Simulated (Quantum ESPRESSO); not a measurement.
**Geometry relaxation, with input and output: AgAu (part 1 of 2)**

System: AgAu (2 atoms in the cell).
Method: Kohn-Sham DFT of a periodic cell, PBEsol, GBRV 1.5 PBEsol, no spin polarisation (Quantum ESPRESSO 7.5).

The structure derives from a Materials Project entry.

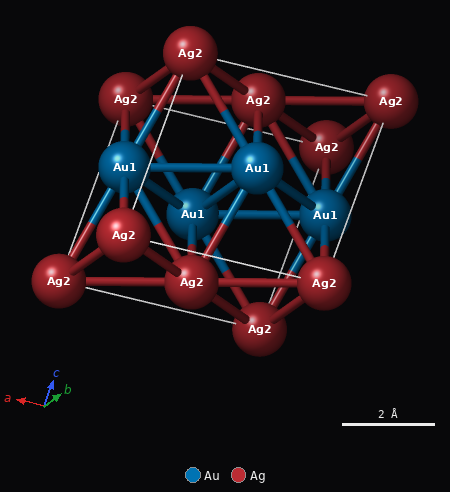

*The input geometry (ball-and-stick view of the cell 2 times as large as that of the calculation, set on its symmetry axes, seen at an oblique angle; atoms are numbered from 1 in the order of the input). An atom can appear more than once, as a periodic image.*

Near neighbours in the periodic cell (some may lie outside the picture): Au has 6 Ag at 2.87 to 2.90 Å and 6 Au at 2.80 to 2.89 Å; Ag has 6 Ag at 2.80 to 2.89 Å and 6 Au at 2.87 to 2.90 Å.

## Input file
```
&CONTROL
  calculation = 'relax'
  prefix = 'pwscf'
  outdir = './tmp'
  pseudo_dir = './pseudo'
  tprnfor = .true.
  tstress = .true.
  disk_io = 'low'
  nstep = 40
  forc_conv_thr = 0.0004
  etot_conv_thr = 1d-05
/
&SYSTEM
  ibrav = 0
  nat = 2
  ntyp = 2
  ecutwfc = 56
  ecutrho = 448
  nbnd = 22
  occupations = 'smearing'
  smearing = 'fd'
  degauss = 0.00367493
/
&ELECTRONS
  conv_thr = 4d-10
  electron_maxstep = 120
  mixing_beta = 0.5
/
&IONS
  ion_dynamics = 'bfgs'
/
ATOMIC_SPECIES
Au   196.9666 au_pbesol_v1.uspp.F.UPF
Ag   107.8682 ag_pbesol_v1.4.uspp.F.UPF
CELL_PARAMETERS angstrom
   1.3992843524    0.8415387474    4.7306410783
  -1.3992843524    0.8415387474    4.7306410783
   0.0000000000   -1.6830774949    4.7306410783
ATOMIC_POSITIONS angstrom
Au     0.0000000000   -0.0000000001    7.0959616174
Ag     0.0000000000    0.0000000000    0.0000000000
K_POINTS automatic
6 6 6 0 0 0
```

Machine: 2 threads of Arm Neoverse V2, 24 GiB of memory available, shared host.

Launch command:
```bash
OMP_NUM_THREADS=1 mpirun -n 2 pw.x -nk 2 -in pw.in > pw.out
```

## Output
```
This program is part of the open-source Quantum ESPRESSO suite
     for quantum simulation of materials; please cite
         "P. Giannozzi et al., J. Phys.:Condens. Matter 21 395502 (2009);
         "P. Giannozzi et al., J. Phys.:Condens. Matter 29 465901 (2017);
         "P. Giannozzi et al., J. Chem. Phys. 152 154105 (2020);
          URL
     in publications or presentations arising from this work. More details at

     Message from routine setup:
     using ibrav=0 with symmetry is DISCOURAGED, use correct ibrav instead

     K-points division:     npool     =       2
     Subspace diagonalization in iterative solution of the eigenvalue problem:
     a serial algorithm will be used

     G-vector sticks info
     --------------------
     sticks:   dense  smooth     PW     G-vecs:    dense   smooth      PW
     Sum        1705     863    279                36115    12739    2431

     Using Slab Decomposition

     bravais-lattice index     =            0
     lattice parameter (alat)  =       9.4572  a.u.
     unit-cell volume          =     225.5527 (a.u.)^3
     number of atoms/cell      =            2
     number of atomic types    =            2
     number of electrons       =        30.00
     number of Kohn-Sham states=           22
     kinetic-energy cutoff     =      56.0000  Ry
     charge density cutoff     =     448.0000  Ry
     scf convergence threshold =      4.0E-10
     mixing beta               =       0.5000
     number of iterations used =            8  plain     mixing
     energy convergence thresh.=      1.0E-05
     force convergence thresh. =      4.0E-04
     Exchange-correlation= SLA  PW   PSX  PSC
                           (   1   4  10   8   0   0   0)
     nstep                     =           40

     celldm(1)=   9.457159  celldm(2)=   0.000000  celldm(3)=   0.000000
     celldm(4)=   0.000000  celldm(5)=   0.000000  celldm(6)=   0.000000

     crystal axes: (cart. coord. in units of alat)
               a(1) = (   0.279605   0.168156   0.945275 )
               a(2) = (  -0.279605   0.168156   0.945275 )
               a(3) = (   0.000000  -0.336312   0.945275 )

     reciprocal axes: (cart. coord. in units 2 pi/alat)
               b(1) = (  1.788240  0.991143  0.352631 )
               b(2) = ( -1.788240  0.991143  0.352631 )
               b(3) = (  0.000000 -1.982287  0.352631 )

     PseudoPot. # 1 for Au read from file:
     au_pbesol_v1.uspp.F.UPF
     Pseudo is Ultrasoft + core correction, Zval = 11.0
     Generated by new atomic code, or converted to UPF format
     Using radial grid of  985 points,  7 beta functions with:
                l(1) =   0
                l(2) =   0
                l(3) =   1
                l(4) =   1
                l(5) =   2
                l(6) =   2
                l(7) =   3
     Q(r) pseudized with  6 coefficients,  rinner =    1.900   1.900   1.900
                                                       1.900   1.900   1.900
                                                       1.900

     PseudoPot. # 2 for Ag read from file:
     ag_pbesol_v1.4.uspp.F.UPF
     Pseudo is Ultrasoft + core correction, Zval = 19.0
     Generated by new atomic code, or converted to UPF format
     Using radial grid of  887 points,  6 beta functions with:
                l(1) =   0
                l(2) =   0
                l(3) =   1
                l(4) =   1
                l(5) =   2
                l(6) =   2
     Q(r) pseudized with  6 coefficients,  rinner =    1.300   1.300   1.300
                                                       1.300   1.300

     atomic species   valence    mass     pseudopotential
     Au               11.00   196.96660     Au( 1.00)
     Ag               19.00   107.86820     Ag( 1.00)

      4 Sym. Ops., with inversion, found

   Cartesian axes

     site n.     atom                  positions (alat units)
         1        Au     tau(   1) = (   0.0000000  -0.0000000   1.4179125  )
         2        Ag     tau(   2) = (   0.0000000   0.0000000   0.0000000  )

     number of k points=    68  Fermi-Dirac smearing, width (Ry)=  0.0037
                       cart. coord. in units 2pi/alat
        k(    1) = (   0.0000000   0.0000000   0.0000000), wk =   0.0092593
        k(    2) = (   0.0000000  -0.3303811   0.0587718), wk =   0.0185185
        k(    3) = (   0.0000000  -0.6607622   0.1175437), wk =   0.0185185
        k(    4) = (   0.0000000   0.9911433  -0.1763155), wk =   0.0092593
        k(    5) = (  -0.2980400   0.1651905   0.0587718), wk =   0.0370370
        k(    6) = (  -0.2980400  -0.1651905   0.1175437), wk =   0.0370370
        k(    7) = (  -0.2980400  -0.4955716   0.1763155), wk =   0.0370370
        k(    8) = (  -0.2980400   1.1563338  -0.1175437), wk =   0.0370370
        k(    9) = (  -0.2980400   0.8259527  -0.0587718), wk =   0.0370370
        k(   10) = (  -0.2980400   0.4955716   0.0000000), wk =   0.0370370
        k(   11) = (  -0.5960800   0.3303811   0.1175437), wk =   0.0370370
        k(   12) = (  -0.5960800  -0.0000000   0.1763155), wk =   0.0370370
        k(   13) = (  -0.5960800  -0.3303811   0.2350874), wk =   0.0370370
        k(   14) = (  -0.5960800   1.3215244  -0.0587718), wk =   0.0370370
        k(   15) = (  -0.5960800   0.9911433   0.0000000), wk =   0.0370370
        k(   16) = (  -0.5960800   0.6607622   0.0587718), wk =   0.0370370
        k(   17) = (   0.8941201  -0.4955716  -0.1763155), wk =   0.0185185
        k(   18) = (   0.8941201  -0.8259527  -0.1175437), wk =   0.0370370
        k(   19) = (   0.8941201  -1.1563338  -0.0587718), wk =   0.0370370
        k(   20) = (   0.8941201   0.4955716  -0.3526311), wk =   0.0185185
        k(   21) = (  -0.0000000   0.3303811   0.1175437), wk =   0.0185185
        k(   22) = (  -0.0000000  -0.0000000   0.1763155), wk =   0.0185185
        k(   23) = (  -0.0000000  -0.3303811   0.2350874), wk =   0.0185185
        k(   24) = (  -0.0000000   1.3215244  -0.0587718), wk =   0.0185185
        k(   25) = (  -0.0000000   0.9911433   0.0000000), wk =   0.0185185
        k(   26) = (  -0.0000000   0.6607622   0.0587718), wk =   0.0185185
        k(   27) = (  -0.2980400   0.4955716   0.1763155), wk =   0.0370370
        k(   28) = (  -0.2980400   0.1651905   0.2350874), wk =   0.0370370
        k(   29) = (  -0.2980400  -0.1651905   0.2938592), wk =   0.0370370
        k(   30) = (  -0.2980400   1.4867149   0.0000000), wk =   0.0370370
        k(   31) = (  -0.2980400   1.1563338   0.0587718), wk =   0.0370370
        k(   32) = (  -0.2980400   0.8259527   0.1175437), wk =   0.0370370
        k(   33) = (   1.1921601  -0.3303811  -0.1175437), wk =   0.0370370
        k(   34) = (   1.1921601  -0.6607622  -0.0587718), wk =   0.0370370
        k(   35) = (   1.1921601  -0.9911433  -0.0000000), wk =   0.0370370
        k(   36) = (   1.1921601   0.6607622  -0.2938592), wk =   0.0370370
        k(   37) = (   1.1921601   0.3303811  -0.2350874), wk =   0.0370370
        k(   38) = (   1.1921601  -0.0000000  -0.1763155), wk =   0.0370370
        k(   39) = (   0.8941201  -0.1651905  -0.0587718), wk =   0.0370370
        k(   40) = (   0.8941201  -0.4955716  -0.0000000), wk =   0.0370370
        k(   41) = (   0.8941201  -0.8259527   0.0587718), wk =   0.0370370
        k(   42) = (   0.8941201   0.8259527  -0.2350874), wk =   0.0370370
        k(   43) = (   0.8941201   0.4955716  -0.1763155), wk =   0.0370370
        k(   44) = (   0.8941201   0.1651905  -0.1175437), wk =   0.0370370
        k(   45) = (   0.5960800   0.0000000   0.0000000), wk =   0.0185185
        k(   46) = (   0.5960800  -0.3303811   0.0587718), wk =   0.0370370
        k(   47) = (   0.5960800  -0.6607622   0.1175437), wk =   0.0370370
        k(   48) = (   0.5960800   0.9911433  -0.1763155), wk =   0.0185185
        k(   49) = (  -0.0000000   0.6607622   0.2350874), wk =   0.0185185
        k(   50) = (  -0.0000000   0.3303811   0.2938592), wk =   0.0185185
        k(   51) = (  -0.0000000  -0.0000000   0.3526311), wk =   0.0185185
        k(   52) = (  -0.0000000   1.6519055   0.0587718), wk =   0.0185185
        k(   53) = (  -0.0000000   1.3215244   0.1175437), wk =   0.0185185
        k(   54) = (  -0.0000000   0.9911433   0.1763155), wk =   0.0185185
        k(   55) = (   1.4902001  -0.1651905  -0.0587718), wk =   0.0370370
        k(   56) = (   1.4902001  -0.4955716  -0.0000000), wk =   0.0370370
        k(   57) = (   1.4902001  -0.8259527   0.0587718), wk =   0.0370370
        k(   58) = (   1.4902001   0.8259527  -0.2350874), wk =   0.0370370
        k(   59) = (   1.4902001   0.4955716  -0.1763155), wk =   0.0370370
        k(   60) = (   1.4902001   0.1651905  -0.1175437), wk =   0.0370370
        k(   61) = (   1.1921601  -0.0000000  -0.0000000), wk =   0.0185185
        k(   62) = (   1.1921601  -0.3303811   0.0587718), wk =   0.0370370
        k(   63) = (   1.1921601  -0.6607622   0.1175437), wk =   0.0370370
        k(   64) = (   1.1921601   0.9911433  -0.1763155), wk =   0.0185185
        k(   65) = (   0.0000000  -0.9911433  -0.3526311), wk =   0.0092593
        k(   66) = (   0.0000000  -1.3215244  -0.2938592), wk =   0.0185185
        k(   67) = (   0.0000000  -1.6519055  -0.2350874), wk =   0.0185185
        k(   68) = (   0.0000000   0.0000000  -0.5289466), wk =   0.0092593

     Dense  grid:    36115 G-vectors     FFT dimensions: (  64,  64,  64)

     Smooth grid:    12739 G-vectors     FFT dimensions: (  45,  45,  45)

     Check: negative core charge=   -0.000002

     Initial potential from superposition of free atoms

     starting charge      29.4998, renormalised to      30.0000
     Starting wfcs are   22 randomized atomic wfcs

     Self-consistent Calculation

     iteration #  1     ecut=    56.00 Ry     beta= 0.50
     Davidson diagonalization with overlap
     ethr =  1.00E-02,  avg # of iterations =  5.0

     total energy              =    -410.02402281 Ry
     estimated scf accuracy    <       0.82366843 Ry

     iteration #  2     ecut=    56.00 Ry     beta= 0.50
     Davidson diagonalization with overlap
     ethr =  2.75E-03,  avg # of iterations =  2.0

     total energy              =    -410.26135145 Ry
     estimated scf accuracy    <       0.18988223 Ry

     iteration #  3     ecut=    56.00 Ry     beta= 0.50
     Davidson diagonalization with overlap
     ethr =  6.33E-04,  avg # of iterations =  2.2

     total energy              =    -410.29921910 Ry
     estimated scf accuracy    <       0.01823085 Ry

     iteration #  4     ecut=    56.00 Ry     beta= 0.50
     Davidson diagonalization with overlap
     ethr =  6.08E-05,  avg # of iterations =  3.0

     total energy              =    -410.30302487 Ry
     estimated scf accuracy    <       0.00139062 Ry

     iteration #  5     ecut=    56.00 Ry     beta= 0.50
     Davidson diagonalization with overlap
     ethr =  4.64E-06,  avg # of iterations =  4.7

     total energy              =    -410.30330144 Ry
     estimated scf accuracy    <       0.00020500 Ry

     iteration #  6     ecut=    56.00 Ry     beta= 0.50
     Davidson diagonalization with overlap
     ethr =  6.83E-07,  avg # of iterations =  2.3

     total energy              =    -410.30334000 Ry
     estimated scf accuracy    <       0.00000146 Ry

     iteration #  7     ecut=    56.00 Ry     beta= 0.50
     Davidson diagonalization with overlap
     ethr =  4.85E-09,  avg # of iterations =  4.3

     total energy              =    -410.30334083 Ry
     estimated scf accuracy    <       0.00000121 Ry

     iteration #  8     ecut=    56.00 Ry     beta= 0.50
     Davidson diagonalization with overlap
     ethr =  4.03E-09,  avg # of iterations =  2.0

     total energy              =    -410.30334113 Ry
     estimated scf accuracy    <       0.00000007 Ry

     iteration #  9     ecut=    56.00 Ry     beta= 0.50
     Davidson diagonalization with overlap
     ethr =  2.42E-10,  avg # of iterations =  2.0

     total energy              =    -410.30334114 Ry
     estimated scf accuracy    <          5.7E-10 Ry

     iteration # 10     ecut=    56.00 Ry     beta= 0.50
     Davidson diagonalization with overlap
     ethr =  1.89E-12,  avg # of iterations =  3.4

     End of self-consistent calculation

          k = 0.0000 0.0000 0.0000 (  1617 PWs)   bands (ev):

   -75.1503 -38.6401 -38.5885 -38.5773   7.5017   9.8593  11.6765  11.7860
    11.8730  12.1078  12.1750  13.1522  13.3210  14.3199  14.3874  15.8320
    20.0586  31.3004  32.2479  34.3407  35.2121  35.5671

          k = 0.0000-0.3304 0.0588 (  1607 PWs)   bands (ev):

   -75.1473 -38.6369 -38.6094 -38.5959   8.3091  10.3499  11.4413  11.5471
    12.1225  12.3820  12.5469  12.7807  13.0035  13.4844  14.2145  17.7642
    20.5074  29.0859  31.7192  33.4098  33.4640  33.9653

          k = 0.0000-0.6608 0.1175 (  1607 PWs)   bands (ev):

   -75.1414 -38.6758 -38.6281 -38.6107   9.8087  10.6598  11.3005  11.3964
    11.9706  12.1893  12.7498  13.2521  13.8580  13.9057  14.2634  19.4469
    22.6242  23.7115  27.0663  31.8837  32.3464  33.1559

          k = 0.0000 0.9911-0.1763 (  1592 PWs)   bands (ev):

   -75.1385 -38.7079 -38.6246 -38.6180   9.9761  10.6091  11.1674  11.2648
    12.2832  12.3774  12.8989  13.3794  13.8974  14.8446  17.3157  17.7926
    22.2186  22.3004  27.3764  28.3011  30.8435  31.7080

          k =-0.2980 0.1652 0.0588 (  1616 PWs)   bands (ev):

   -75.1465 -38.6358 -38.6263 -38.5878   8.3825  10.4442  11.6300  11.7058
    12.1808  12.2165  12.3021  12.7623  13.0182  13.3329  14.1395  17.9197
    20.5043  30.1742  32.4688  32.5781  33.1846  33.5198

          k =-0.2980-0.1652 0.1175 (  1609 PWs)   bands (ev):

   -75.1465 -38.6358 -38.6263 -38.5877   8.4320  10.4121  11.6287  11.7977
    12.0947  12.2169  12.3314  12.5937  13.1393  13.2513  14.3400  17.3082
    21.1344  30.9092  31.6521  31.9778  33.0453  33.2646

          k =-0.2980-0.4956 0.1763 (  1592 PWs)   bands (ev):

   -75.1421 -38.6581 -38.6298 -38.6161   9.7765  11.0367  11.1705  11.3496
    11.6989  12.1076  12.5754  13.1629  13.2097  14.0285  14.2819  18.2994
    23.1737  26.1188  28.9987  29.2474  30.9668  34.1224

          k =-0.2980 1.1563-0.1175 (  1593 PWs)   bands (ev):

   -75.1376 -38.6912 -38.6434 -38.6235  10.7290  11.0411  11.1000  11.1556
    11.7463  11.8751  13.0931  13.4626  13.7161  14.1415  16.5350  20.3913
    20.5182  25.6061  27.0157  27.2018  28.3073  29.8500

          k =-0.2980 0.8260-0.0588 (  1589 PWs)   bands (ev):

   -75.1376 -38.6912 -38.6434 -38.6235  10.5740  10.8803  11.1597  11.5362
    11.7214  11.9818  12.8585  13.3290  13.5738  14.3517  16.3843  20.7133
    22.2486  23.8546  25.1610  27.0653  28.5146  31.7606

          k =-0.2980 0.4956 0.0000 (  1592 PWs)   bands (ev):

   -75.1421 -38.6581 -38.6298 -38.6161   9.6599  11.0302  11.1266  11.4422
    11.8949  12.1786  12.5711  12.7971  13.0629  14.1039  14.3541  20.5101
    20.5958  26.6550  28.2949  29.1926  30.6059  35.5471

          k =-0.5961 0.3304 0.1175 (  1599 PWs)   bands (ev):

   -75.1389 -38.7039 -38.6269 -38.6063  10.0363  10.8141  11.3204  11.3788
    12.0921  12.2241  12.6262  13.1283  13.7806  13.9293  14.1898  19.6733
    22.9751  24.2608  27.7805  30.9131  32.1271  32.4312

          k =-0.5961-0.0000 0.1763 (  1602 PWs)   bands (ev):

   -75.1404 -38.6897 -38.6286 -38.6009   9.8740  11.0508  11.2323  11.4006
    11.7513  12.1837  12.5612  13.0858  13.1523  14.0263  14.2358  18.4425
    23.2700  26.7283  28.7386  28.9750  31.4768  34.3767

          k =-0.5961-0.3304 0.2351 (  1592 PWs)   bands (ev):

   -75.1389 -38.7038 -38.6268 -38.6063   9.7029  10.3590  10.6055  12.0221
    12.1474  12.9503  13.1622  13.3698  13.7602  14.0236  14.4122  17.9333
    23.9702  25.2154  26.5660  28.6431  32.1909  34.0795

          k =-0.5961 1.3215-0.0588 (  1581 PWs)   bands (ev):

   -75.1359 -38.7146 -38.6375 -38.6206  10.1964  10.3322  10.6052  11.6990
    12.2852  12.7325  13.1003  13.7775  14.0098  14.4253  16.4657  19.2802
    22.1964  23.8680  25.2789  27.3172  30.6005  31.7742

          k =-0.5961 0.9911 0.0000 (  1587 PWs)   bands (ev):

   -75.1345 -38.7042 -38.6673 -38.6196  10.6930  11.0572  11.1353  11.3575
    11.9519  12.1973  12.9928  13.1848  13.8446  14.2671  19.1799  20.6230
    21.2829  22.9813  24.3766  26.7098  27.9088  31.0879

          k =-0.5961 0.6608 0.0588 (  1588 PWs)   bands (ev):

   -75.1359 -38.7147 -38.6375 -38.6208  10.6460  10.8805  11.1469  11.5585
    11.7611  12.0527  12.8752  13.2789  13.5990  14.3347  16.3897  21.3883
    22.3325  24.0867  25.5793  26.4360  27.6455  32.2739

          k = 0.8941-0.4956-0.1763 (  1594 PWs)   bands (ev):
```

Time and hardware: the PBEsol relaxation behind this (2 atoms in its input) took 42 s (wall time) on 2 MPI ranks of Arm Neoverse V2. The machine was shared with other jobs.
